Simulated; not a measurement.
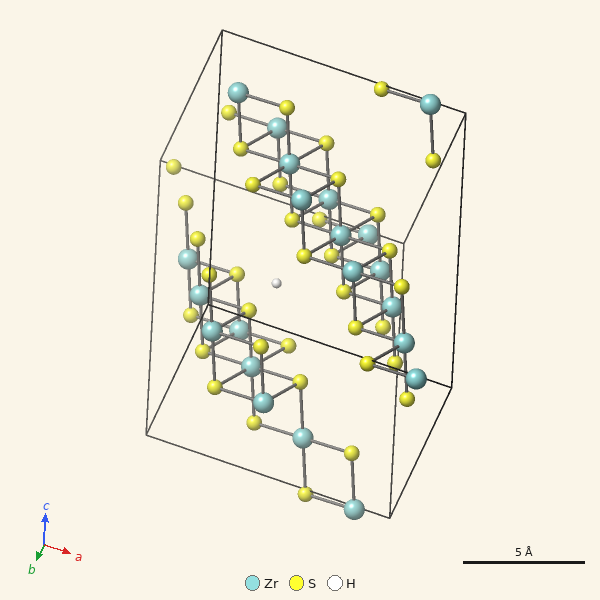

Ball-and-stick representation of a periodic structure, projected from a general direction. The supercell is outlined; an atom on or near a face, edge or corner is repeated at each equivalent position. The host is ZrS2, in a cell of 48 sites, and the cell is neutral.

Question: Which defect is modelled here, and what are its neighbours?

Answer: An interstitial hydrogen atom. It has no bonds drawn to it. Some metal-metal contacts may not be counted.

Computed with an electronic-structure code, DFT PBE, scalar-relativistic, plane waves, PAW. Settings: an energy cutoff of 420 eV, 2×2×2 k-mesh, Gaussian smearing of 0.01 eV, collinear spins.

Question: Does the cell have a net magnetic moment?

Answer: Yes, a net moment of 1.0 μB per cell in this solution.

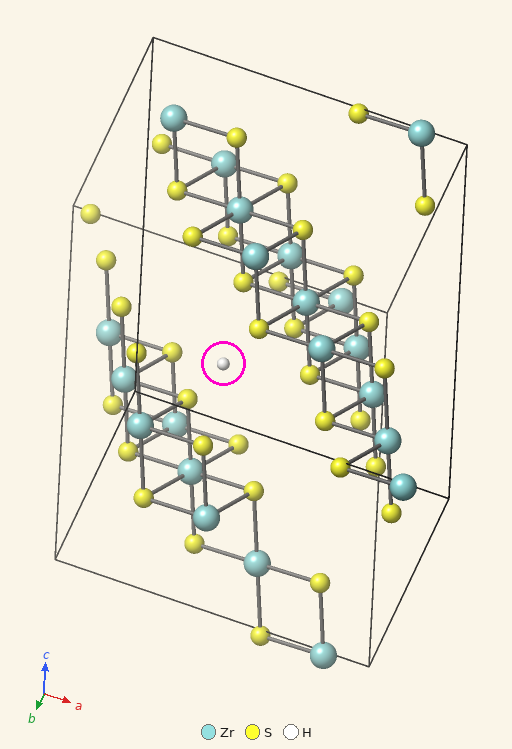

The same cell with a ring at the defect's site.

The atoms were relaxed in the host's cell with the program, DFT PBE, scalar-relativistic, plane waves, PAW.

The PBE relaxation behind this (49 atoms in its input) took 2.2 min (wall time) on 4 threads of Intel Xeon Platinum 8375C (Ice Lake), with a peak memory of 4.7 GiB. The machine was shared with other jobs. The program was a development build.
